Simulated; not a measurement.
Geometry relaxation, with input and output: SiO₂ (part 1 of 4)

SiO₂ (P2₁, 12 atoms in the cell), computed with DFT LDA, scalar-relativistic, plane waves, PAW, no spin polarisation.

The structure derives from a Materials Project entry. Figures and captions count atoms from 1; the log counts them from 0 in places.

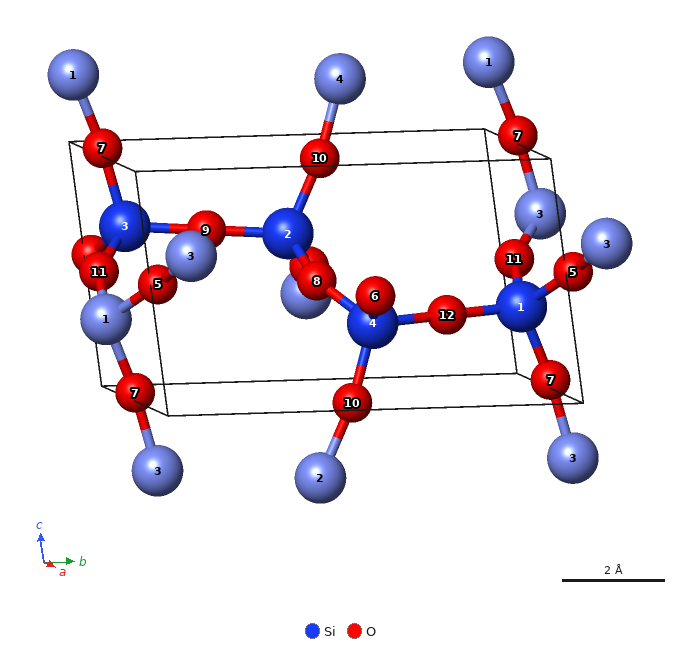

The structure as given in the input (ball-and-stick view of the cell of the calculation, seen slightly off an axis; neighbours outside the cell are drawn fainter; atoms are numbered from 1 in the order of the input). An atom can appear more than once, as a periodic image.

## Summary

| quantity | value |
| --- | --- |
| outcome | converged |
| space group (tolerance 0.01 Å) | P2₁ (4) → C222₁ (20) |
| electrons treated | 64 |
| free energy | −6890.7233 eV |
| Fermi energy | 3.624 eV |
| gap on the k-point mesh | 5.55 eV |
| pressure | 0.00 GPa |
| final volume | 175.31 Å³ |
| largest force (length of the vector) at the end | 0.005 eV/Å |
| final cell | a = 4.897 Å, b = 8.132 Å, c = 5.037 Å, α = 90.00°, β = 119.07°, γ = 90.00° |
| hardware | 2 threads of Intel Xeon @ 2.50GHz (Skylake/Cascade Lake), 189 GiB of memory available, shared host |
| wall time | 24 min (CPU time 47 min) |
| peak memory | 0.8 GiB |

## The input
```yaml
crystal:
  lattice:
    - [5.186797, 0.0, 0.0]
    - [0.0, 8.464716, 0.0]
    - [-2.551056, 0.0, 4.561638]
  atoms:
    - { symbol: Si, position: [0.622418, 0.93879, 0.352393] }
    - { symbol: Si, position: [0.377582, 0.43879, 0.647607] }
    - { symbol: Si, position: [0.289101, 0.06358, 0.685681] }
    - { symbol: Si, position: [0.710899, 0.56358, 0.314319] }
    - { symbol: O, position: [0.938629, 0.026641, 0.529064] }
    - { symbol: O, position: [0.061371, 0.526641, 0.470936] }
    - { symbol: O, position: [0.440817, 0.012241, 0.026405] }
    - { symbol: O, position: [0.563709, 0.465108, 0.476241] }
    - { symbol: O, position: [0.333517, 0.251141, 0.665983] }
    - { symbol: O, position: [0.559183, 0.512241, 0.973595] }
    - { symbol: O, position: [0.436291, 0.965108, 0.523759] }
    - { symbol: O, position: [0.666483, 0.751141, 0.334017] }
basis:
  ecutwfc: 420
kpoints:
  mp_grid: { grid: [6, 4, 6] }
hamiltonian:
  xc: lda
scf:
  occupations: { method: gaussian, width: 0.02 }
output:
  forces: true
  stress: true
  eigenvalues: true
  write_density: true
  write_potential: true
  elf: true
  volumetric_format: npy
relax:
  adjacent_minimum: "off"
  f_tol: 0.005
  max_steps: 80
  cell: { stress_tol: 0.05 }
```

Run as:
```bash
dft run input.yaml --threads 2 --pin off --max-ram 5120MiB --backend cpu --events-out ev --progress --plain --runs-dir out
```

## Log
```
Engine: dft, x86_64-unknown-linux-gnu
Pseudopotentials: kind: paw
Pseudopotential: Si, paw, valence charge 4, recommended cutoff 420 eV (normal), Si.paw
Pseudopotential: O, paw, valence charge 6, recommended cutoff 420 eV (normal), O.paw
Functional definition: SPW92
  exchange = slater_x
  correlation = pw_c
Crystal: 12 atoms, lattice volume = 200.278 Å³
Basis set: ecut = 420 eV, 3945 PW (Γ)
Bands: 44, of which v1, the nominal top of the filled ones, is band 32 counted from 1 (31 counted from 0)
Symmetry: 2 space group operations
Space group: P21 (ITA 4), of the structure as read, at distance tolerance 5.9e-5 Å
k-points: 60 of 144 (time reversal used)
Non-local potential: Si, projectors of the file, l = 0: 2, l = 1: 2, l = 2: 2
Non-local potential: O, projectors of the file, l = 0: 2, l = 1: 2, l = 2: 1
PAW form: soft (Blöchl's): semilocal exchange-correlation on the pseudo side does not see the compensation charge
PAW frozen core: Si, regenerated for the run's functional, and the local potential with it (the file was generated under x = pbe(κ = 0.804, μ = 0.2195149727645171), c = pbe(β = 0.06672455060314922))
PAW frozen core: O, regenerated for the run's functional, and the local potential with it (the file was generated under x = pbe(κ = 0.804, μ = 0.2195149727645171), c = pbe(β = 0.06672455060314922))
PAW one-centre angular grid: Si, 110 points (default); XC on 64 Gauss nodes
PAW one-centre angular grid: O, 110 points (default); XC on 64 Gauss nodes
Initial density: superposition of atomic densities (neutral atoms: chi_scale 0, normalization atom), corrected by the library's trained network
Initial wavefunctions: pseudopotential atomic-orbital guess
Functional: x = slater, c = lda
SCF iter   1: F=—  HF=-6890.596300 eV  |F-HF|=—  |Δ(HF+E_count)|=         —  Δρ=1.21e-2  dr2=2.60e-1  ethr=1.77e-3  ⟨swp⟩=8.0  Hψ=14296  notcnv=0  defer=27
preconditioner: auto → Resta (q_TF=auto, 2.256 Å⁻¹)  ε∞=2.7  [insulator: Δε(μ)=5.042 eV  Ē_g=15.964 eV  σ=0.020 eV  W_gap=1.00  n_scr=36 (ndim 8)  ℏωp=21.0 eV  f_vac=0.307  D(μ)=0.00/eV (n_scr^D=0)  ε∞_Penn≈2.7]
SCF iter   2: F=—  HF=-6890.522136 eV  |F-HF|=—  |Δ(HF+E_count)|=   7.42e-2  Δρ=3.26e-3  dr2=6.52e-3  ethr=4.07e-4  ⟨swp⟩=2.4  Hψ=4958  notcnv=0  defer=362
SCF iter   3: F=—  HF=-6890.520031 eV  |F-HF|=—  |Δ(HF+E_count)|=   2.11e-3  Δρ=1.36e-3  dr2=1.99e-3  ethr=1.02e-5  ⟨swp⟩=2.0  Hψ=3982  notcnv=0  defer=362
SCF iter   4: F=—  HF=-6890.519392 eV  |F-HF|=—  |Δ(HF+E_count)|=   6.38e-4  Δρ=4.09e-4  dr2=2.17e-4  ethr=3.10e-6  ⟨swp⟩=1.1  Hψ=2283  notcnv=0  defer=362
SCF iter   5: F=—  HF=-6890.519348 eV  |F-HF|=—  |Δ(HF+E_count)|=   4.42e-5  Δρ=6.94e-5  dr2=8.45e-6  ethr=3.39e-7  ⟨swp⟩=2.0  Hψ=3812  notcnv=0  defer=362
SCF iter   6: F=—  HF=-6890.519438 eV  |F-HF|=—  |Δ(HF+E_count)|=   9.01e-5  Δρ=2.92e-5  dr2=1.33e-6  ethr=1.32e-8  ⟨swp⟩=2.0  Hψ=3842  notcnv=0  defer=362
SCF iter   7: F=-6890.519438 eV  HF=-6890.519438 eV  |F-HF|=1.15e-7  |Δ(HF+E_count)|=   8.23e-8  Δρ=4.91e-6  dr2=4.42e-8  ethr=1.56e-10  ⟨swp⟩=16.5  Hψ=22645  notcnv=0
SCF 1 converged in 7 iterations: F = -6890.519438 eV  dr2 = 4.42e-8
  greatest PAW one-centre occupation: 0.854 electrons in one spin orbital (limit 2), on the O atom at site 10 (counted from 0), in its partial waves of l = 0
relax step   1: F+E_penalty+E_count = -6890.51943846 eV  Δ(F+E_penalty+E_count) = +0.000e0 eV  max|allowed force component| = 2.004e-1 eV/Å  Δτ_max = 0.0000 Å  P = -5.007 GPa  Ω = 200.278 Å³  (7 SCF iters, dr2 threshold 1.00e-7 eV, accepted)
Crystal: 12 atoms, lattice volume = 196.847 Å³
Basis set: ecut = 420 eV, 3859 PW (Γ)
Initial density: handed on by an earlier stage of this run
Initial wavefunctions: those handed on with the density
iter 1 solved again at ethr=3.48e-5 eV; its pass at ethr=3.10e-3 eV (dr2=2.23e-2 eV) is discarded
SCF iter   1: F=—  HF=-6890.618304 eV  |F-HF|=—  |Δ(HF+E_count)|=         —  Δρ=3.64e-3  dr2=2.27e-2  ethr=3.48e-5  ⟨swp⟩=4.5  Hψ=11781  notcnv=0  defer=1
preconditioner: auto → Resta (q_TF=auto, 2.262 Å⁻¹)  ε∞=2.7  [insulator: Δε(μ)=5.344 eV  Ē_g=16.280 eV  σ=0.020 eV  W_gap=1.00  n_scr=36 (ndim 8)  ℏωp=21.2 eV  f_vac=0.293  D(μ)=0.00/eV (n_scr^D=0)  ε∞_Penn≈2.7]
SCF iter   2: F=—  HF=-6890.611153 eV  |F-HF|=—  |Δ(HF+E_count)|=   7.15e-3  Δρ=1.33e-3  dr2=2.41e-3  ethr=3.48e-5  ⟨swp⟩=3.1  Hψ=5217  notcnv=0
SCF iter   3: F=—  HF=-6890.610404 eV  |F-HF|=—  |Δ(HF+E_count)|=   7.49e-4  Δρ=5.82e-4  dr2=6.95e-4  ethr=3.77e-6  ⟨swp⟩=2.0  Hψ=3996  notcnv=0
SCF iter   4: F=—  HF=-6890.610285 eV  |F-HF|=—  |Δ(HF+E_count)|=   1.20e-4  Δρ=7.50e-5  dr2=1.90e-5  ethr=1.09e-6  ⟨swp⟩=2.1  Hψ=4566  notcnv=0
SCF iter   5: F=—  HF=-6890.610302 eV  |F-HF|=—  |Δ(HF+E_count)|=   1.75e-5  Δρ=3.63e-5  dr2=2.13e-6  ethr=2.97e-8  ⟨swp⟩=2.1  Hψ=3676  notcnv=0
SCF iter   6: F=-6890.610303 eV  HF=-6890.610303 eV  |F-HF|=1.07e-7  |Δ(HF+E_count)|=   8.78e-7  Δρ=2.16e-5  dr2=7.21e-7  ethr=1.87e-9  ⟨swp⟩=14.8  Hψ=23566  notcnv=0
SCF 2 converged in 6 iterations: F = -6890.610303 eV  dr2 = 7.21e-7
  greatest PAW one-centre occupation: 0.855 electrons in one spin orbital (limit 2), on the O atom at site 10 (counted from 0), in its partial waves of l = 0
relax step   2: F+E_penalty+E_count = -6890.61030285 eV  Δ(F+E_penalty+E_count) = -9.086e-2 eV  max|allowed force component| = 8.381e-2 eV/Å  Δτ_max = 0.0116 Å  P = -2.627 GPa  Ω = 196.847 Å³  energy of the carried Pulay correction = +1.372e-2 eV  (6 SCF iters, dr2 threshold 1.20e-6 eV, accepted)
[... from here on the SCF iterations and repeated set-up lines of each step are left out, up to the last step ...]
SCF 3 converged in 7 iterations: F = -6890.655451 eV  dr2 = 7.37e-8
relax step   3: F+E_penalty+E_count = -6890.65545103 eV  Δ(F+E_penalty+E_count) = -4.515e-2 eV  max|allowed force component| = 5.937e-2 eV/Å  Δτ_max = 0.0192 Å  P = +0.175 GPa  Ω = 192.950 Å³  energy of the carried Pulay correction = +2.960e-2 eV  (7 SCF iters, dr2 threshold 1.20e-6 eV, accepted)
SCF 4 converged in 7 iterations: F = -6890.666054 eV  dr2 = 1.47e-8
relax step   4: F+E_penalty+E_count = -6890.66605374 eV  Δ(F+E_penalty+E_count) = -1.060e-2 eV  max|allowed force component| = 5.207e-2 eV/Å  Δτ_max = 0.0423 Å  P = +0.176 GPa  Ω = 191.762 Å³  energy of the carried Pulay correction = +3.450e-2 eV  (7 SCF iters, dr2 threshold 2.20e-7 eV, accepted)
SCF 5 converged in 8 iterations: F = -6890.700038 eV  dr2 = 1.85e-8
relax step   5: F+E_penalty+E_count = -6890.70003759 eV  Δ(F+E_penalty+E_count) = -3.398e-2 eV  max|allowed force component| = 1.194e-1 eV/Å  Δτ_max = 0.1927 Å  P = -0.842 GPa  Ω = 186.585 Å³  energy of the carried Pulay correction = +5.623e-2 eV  (8 SCF iters, dr2 threshold 1.78e-7 eV, accepted)
SCF 6 converged in 6 iterations: F = -6890.707579 eV  dr2 = 6.99e-7
relax step   6: F+E_penalty+E_count = -6890.70757934 eV  Δ(F+E_penalty+E_count) = -7.542e-3 eV  max|allowed force component| = 8.176e-2 eV/Å  Δτ_max = 0.0385 Å  P = -0.359 GPa  Ω = 185.990 Å³  energy of the carried Pulay correction = +5.876e-2 eV  (6 SCF iters, dr2 threshold 1.20e-6 eV, accepted)
SCF 7 converged in 7 iterations: F = -6890.729713 eV  dr2 = 3.16e-7
relax step   7: F+E_penalty+E_count = -6890.72971308 eV  Δ(F+E_penalty+E_count) = -2.213e-2 eV  max|allowed force component| = 2.136e-1 eV/Å  Δτ_max = 0.1901 Å  P = -0.899 GPa  Ω = 182.874 Å³  energy of the carried Pulay correction = +7.216e-2 eV  (7 SCF iters, dr2 threshold 1.20e-6 eV, accepted)
SCF 8 converged in 6 iterations: F = -6890.732425 eV  dr2 = 4.77e-7
relax step   8: F+E_penalty+E_count = -6890.73242515 eV  Δ(F+E_penalty+E_count) = -2.712e-3 eV  max|allowed force component| = 3.985e-2 eV/Å  Δτ_max = 0.0441 Å  P = -0.176 GPa  Ω = 183.560 Å³  energy of the carried Pulay correction = +6.919e-2 eV  (6 SCF iters, dr2 threshold 1.20e-6 eV, accepted)
SCF 9 converged in 8 iterations: F = -6890.755057 eV  dr2 = 1.63e-8
relax step   9: F+E_penalty+E_count = -6890.75505666 eV  Δ(F+E_penalty+E_count) = -2.263e-2 eV  max|allowed force component| = 1.346e-2 eV/Å  Δτ_max = 0.1617 Å  P = -0.006 GPa  Ω = 181.657 Å³  energy of the carried Pulay correction = +7.745e-2 eV  (8 SCF iters, dr2 threshold 1.71e-7 eV, accepted)
SCF 10 converged in 9 iterations: F = -6890.738880 eV  dr2 = 9.81e-9
relax step  10: F+E_penalty+E_count = -6890.73888007 eV  Δ(F+E_penalty+E_count) = +1.618e-2 eV  max|allowed force component| = 1.864e-1 eV/Å  Δτ_max = 0.1984 Å  P = -1.922 GPa  Ω = 181.569 Å³  energy of the carried Pulay correction = +7.784e-2 eV  (9 SCF iters, dr2 threshold 1.13e-8 eV, rejected (line search))
SCF 11 converged in 11 iterations: F = -6890.760130 eV  dr2 = 1.68e-11
relax step  11: F+E_penalty+E_count = -6890.76012984 eV  Δ(F+E_penalty+E_count) = -5.073e-3 eV  max|allowed force component| = 6.995e-3 eV/Å  Δτ_max = 0.0742 Å  P = -0.002 GPa  Ω = 181.259 Å³  energy of the carried Pulay correction = +7.919e-2 eV  (11 SCF iters, accepted)
SCF 12 converged in 9 iterations: F = -6890.760033 eV  dr2 = 2.19e-9
relax step  12: F+E_penalty+E_count = -6890.76003329 eV  Δ(F+E_penalty+E_count) = +9.655e-5 eV  max|allowed force component| = 4.291e-2 eV/Å  Δτ_max = 0.0976 Å  P = -0.217 GPa  Ω = 181.611 Å³  energy of the carried Pulay correction = +7.765e-2 eV  (9 SCF iters, dr2 threshold 3.06e-9 eV, accepted)
SCF 13 converged in 7 iterations: F = -6890.760200 eV  dr2 = 1.17e-8
relax step  13: F+E_penalty+E_count = -6890.76020047 eV  Δ(F+E_penalty+E_count) = -1.672e-4 eV  max|allowed force component| = 9.163e-2 eV/Å  Δτ_max = 0.0272 Å  P = +0.164 GPa  Ω = 181.430 Å³  energy of the carried Pulay correction = +7.844e-2 eV  (7 SCF iters, dr2 threshold 1.31e-7 eV, rejected (line search))
SCF 14 converged in 10 iterations: F = -6890.760575 eV  dr2 = 9.81e-12
relax step  14: F+E_penalty+E_count = -6890.76057479 eV  Δ(F+E_penalty+E_count) = -5.415e-4 eV  max|allowed force component| = 8.521e-3 eV/Å  Δτ_max = 0.0136 Å  P = -0.033 GPa  Ω = 181.619 Å³  energy of the carried Pulay correction = +7.762e-2 eV  (10 SCF iters, accepted)
SCF 15 converged in 7 iterations: F = -6890.760560 eV  dr2 = 3.03e-9
relax step  15: F+E_penalty+E_count = -6890.76055981 eV  Δ(F+E_penalty+E_count) = +1.498e-5 eV  max|allowed force component| = 1.189e-3 eV/Å  Δτ_max = 0.0117 Å  P = -0.000 GPa  Ω = 181.651 Å³  energy of the carried Pulay correction = +7.748e-2 eV  (7 SCF iters, dr2 threshold 4.54e-9 eV, accepted)
SCF 16 converged in 10 iterations: F = -6890.760659 eV  dr2 = 1.37e-11
relax step  16: F+E_penalty+E_count = -6890.76065945 eV  Δ(F+E_penalty+E_count) = -9.964e-5 eV  max|allowed force component| = 7.192e-3 eV/Å  Δτ_max = 0.0277 Å  P = +0.016 GPa  Ω = 181.653 Å³  energy of the carried Pulay correction = +7.747e-2 eV  (10 SCF iters, accepted)
SCF 17 converged in 7 iterations: F = -6890.760585 eV  dr2 = 5.81e-10
relax step  17: F+E_penalty+E_count = -6890.76058468 eV  Δ(F+E_penalty+E_count) = +7.477e-5 eV  max|allowed force component| = 1.544e-2 eV/Å  Δτ_max = 0.0058 Å  P = +0.005 GPa  Ω = 181.669 Å³  energy of the carried Pulay correction = +7.740e-2 eV  (7 SCF iters, dr2 threshold 3.23e-9 eV, rejected (line search))
SCF 18 converged in 8 iterations: F = -6890.760656 eV  dr2 = 1.43e-11
relax step  18: F+E_penalty+E_count = -6890.76065625 eV  Δ(F+E_penalty+E_count) = +3.198e-6 eV  max|allowed force component| = 1.713e-3 eV/Å  Δτ_max = 0.0028 Å  P = +0.006 GPa  Ω = 181.656 Å³  energy of the carried Pulay correction = +7.746e-2 eV  (8 SCF iters, accepted)
SCF 19 converged in 7 iterations: F = -6890.713481 eV  dr2 = 1.07e-11
relax step  19: F+E_penalty+E_count = -6890.71348118 eV  Δ(F+E_penalty+E_count) = +4.718e-2 eV  max|allowed force component| = 1.693e-3 eV/Å  Δτ_max = 0.0000 Å  P = -0.472 GPa  Ω = 181.656 Å³  stress off target by 5.04e-1 GPa  SCF on the basis re-selected at this cell (its energy is not comparable with the rows above)  (7 SCF iters)
SCF 20 converged in 6 iterations: F = -6890.725822 eV  dr2 = 5.11e-7
relax step  20: F+E_penalty+E_count = -6890.72582156 eV  Δ(F+E_penalty+E_count) = -1.234e-2 eV  max|allowed force component| = 1.010e-1 eV/Å  Δτ_max = 0.0359 Å  P = +0.450 GPa  Ω = 179.338 Å³  energy of the carried Pulay correction = +9.919e-3 eV  (6 SCF iters, dr2 threshold 6.36e-7 eV, accepted)
SCF 21 converged in 6 iterations: F = -6890.736278 eV  dr2 = 3.31e-7
relax step  21: F+E_penalty+E_count = -6890.73627833 eV  Δ(F+E_penalty+E_count) = -1.046e-2 eV  max|allowed force component| = 6.260e-3 eV/Å  Δτ_max = 0.0474 Å  P = -0.001 GPa  Ω = 177.872 Å³  energy of the carried Pulay correction = +1.600e-2 eV  (6 SCF iters, dr2 threshold 6.77e-7 eV, accepted)
SCF 22 converged in 8 iterations: F = -6890.740628 eV  dr2 = 7.05e-10
relax step  22: F+E_penalty+E_count = -6890.74062779 eV  Δ(F+E_penalty+E_count) = -4.349e-3 eV  max|allowed force component| = 2.389e-2 eV/Å  Δτ_max = 0.0299 Å  P = -0.149 GPa  Ω = 176.891 Å³  energy of the carried Pulay correction = +1.999e-2 eV  (8 SCF iters, dr2 threshold 2.45e-9 eV, accepted)
SCF 23 converged in 6 iterations: F = -6890.741427 eV  dr2 = 7.99e-8
relax step  23: F+E_penalty+E_count = -6890.74142733 eV  Δ(F+E_penalty+E_count) = -7.995e-4 eV  max|allowed force component| = 8.080e-3 eV/Å  Δτ_max = 0.0119 Å  P = +0.058 GPa  Ω = 176.735 Å³  energy of the carried Pulay correction = +2.062e-2 eV  (6 SCF iters, dr2 threshold 9.30e-8 eV, accepted)
SCF 24 converged in 5 iterations: F = -6890.741195 eV  dr2 = 6.98e-9
relax step  24: F+E_penalty+E_count = -6890.74119527 eV  Δ(F+E_penalty+E_count) = +2.321e-4 eV  max|allowed force component| = 1.251e-3 eV/Å  Δτ_max = 0.0019 Å  P = -0.008 GPa  Ω = 176.797 Å³  energy of the carried Pulay correction = +2.037e-2 eV  (5 SCF iters, dr2 threshold 1.04e-8 eV, accepted)
SCF 25 converged in 6 iterations: F = -6890.722795 eV  dr2 = 3.04e-11
relax step  25: F+E_penalty+E_count = -6890.72279485 eV  Δ(F+E_penalty+E_count) = +1.840e-2 eV  max|allowed force component| = 1.462e-3 eV/Å  Δτ_max = 0.0000 Å  P = -0.115 GPa  Ω = 176.797 Å³  stress off target by 1.45e-1 GPa  SCF on the basis re-selected at this cell (its energy is not comparable with the rows above)  (6 SCF iters)
SCF 26 converged in 7 iterations: F = -6890.726734 eV  dr2 = 5.51e-9
relax step  26: F+E_penalty+E_count = -6890.72673380 eV  Δ(F+E_penalty+E_count) = -3.939e-3 eV  max|allowed force component| = 1.456e-3 eV/Å  Δτ_max = 0.0165 Å  P = -0.007 GPa  Ω = 175.999 Å³  energy of the carried Pulay correction = +3.525e-3 eV  (7 SCF iters, dr2 threshold 5.25e-8 eV, accepted)
SCF 27 converged in 9 iterations: F = -6890.728768 eV  dr2 = 1.06e-10
relax step  27: F+E_penalty+E_count = -6890.72876806 eV  Δ(F+E_penalty+E_count) = -2.034e-3 eV  max|allowed force component| = 2.417e-3 eV/Å  Δτ_max = 0.0138 Å  P = -0.014 GPa  Ω = 175.546 Å³  energy of the carried Pulay correction = +5.481e-3 eV  (9 SCF iters, accepted)
SCF 28 converged in 5 iterations: F = -6890.723376 eV  dr2 = 2.59e-11
relax step  28: F+E_penalty+E_count = -6890.72337587 eV  Δ(F+E_penalty+E_count) = +5.392e-3 eV  max|allowed force component| = 2.425e-3 eV/Å  Δτ_max = 0.0000 Å  P = -0.033 GPa  Ω = 175.546 Å³  stress off target by 5.04e-2 GPa  SCF on the basis re-selected at this cell (its energy is not comparable with the rows above)  (5 SCF iters)
SCF 29 converged in 7 iterations: F = -6890.724463 eV  dr2 = 6.91e-10
relax step  29: F+E_penalty+E_count = -6890.72446315 eV  Δ(F+E_penalty+E_count) = -1.087e-3 eV  max|allowed force component| = 4.587e-3 eV/Å  Δτ_max = 0.0082 Å  P = -0.002 GPa  Ω = 175.308 Å³  energy of the carried Pulay correction = +1.065e-3 eV  (7 SCF iters, dr2 threshold 6.35e-9 eV, accepted)
iter 1 solved again at ethr=3.62e-7 eV; its pass at ethr=3.10e-3 eV (dr2=2.31e-4 eV) is discarded
SCF iter   1: F=—  HF=-6890.723426 eV  |F-HF|=—  |Δ(HF+E_count)|=         —  Δρ=1.79e-5  dr2=8.71e-8  ethr=3.62e-7  ⟨swp⟩=4.0  Hψ=20764  notcnv=0
eigensolver tolerance schedule: the retry pair's looser diagonalisation over-reported the residual by 2656.90 of it (diagonalisation noise at 0.45 of the residual, at the tolerance the schedule requests for it); recorded, not acted on — ethr = c·dr2/N_el stays at c = 1.0e-1
preconditioner: auto → Resta (q_TF=auto, 2.307 Å⁻¹)  ε∞=2.9  [insulator: Δε(μ)=5.554 eV  Ē_g=16.492 eV  σ=0.020 eV  W_gap=1.00  n_scr=34 (ndim 8)  ℏωp=22.4 eV  f_vac=0.229  D(μ)=0.00/eV (n_scr^D=0)  ε∞_Penn≈2.9]
SCF iter   2: F=—  HF=-6890.723332 eV  |F-HF|=—  |Δ(HF+E_count)|=   9.47e-5  Δρ=8.54e-6  dr2=2.79e-8  ethr=1.36e-10  ⟨swp⟩=3.1  Hψ=5927  notcnv=0
SCF iter   3: F=—  HF=-6890.723332 eV  |F-HF|=—  |Δ(HF+E_count)|=   8.79e-9  Δρ=3.87e-6  dr2=3.26e-9  ethr=4.36e-11  ⟨swp⟩=2.8  Hψ=4426  notcnv=0
SCF iter   4: F=—  HF=-6890.723332 eV  |F-HF|=—  |Δ(HF+E_count)|=   3.37e-9  Δρ=3.28e-7  dr2=1.36e-10  ethr=5.09e-12  ⟨swp⟩=2.0  Hψ=4547  notcnv=0
SCF iter   5: F=-6890.723332 eV  HF=-6890.723332 eV  |F-HF|=7.28e-12  |Δ(HF+E_count)|=  1.09e-11  Δρ=8.53e-8  dr2=1.60e-11  ethr=1.00e-12  ⟨swp⟩=7.2  Hψ=12687  notcnv=0
SCF 30 converged in 5 iterations: F = -6890.723332 eV  dr2 = 1.60e-11
relax step  30: F+E_penalty+E_count = -6890.72333168 eV  Δ(F+E_penalty+E_count) = +1.131e-3 eV  max|allowed force component| = 4.612e-3 eV/Å  Δτ_max = 0.0000 Å  P = -0.004 GPa  Ω = 175.308 Å³  stress off target by 2.34e-2 GPa  SCF on the basis re-selected at this cell (its energy is not comparable with the rows above)  (5 SCF iters)
```

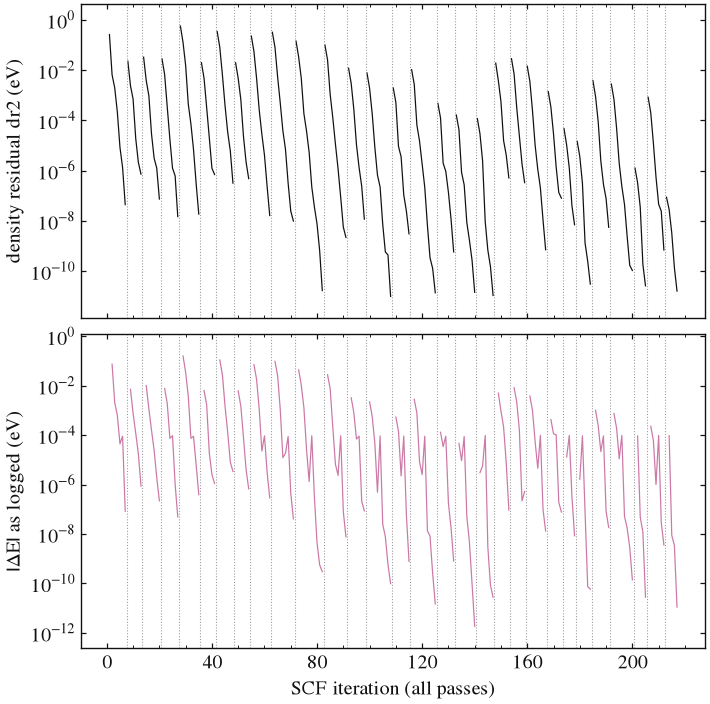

Convergence of the self-consistent field: density residual dr2 and size of the energy change against the SCF iteration. The dotted lines part the SCF passes of the relaxation: geometry steps, rejected trials and re-solves on a re-selected basis. The 30 passes take 5 to 11 iterations each, 217 in all.
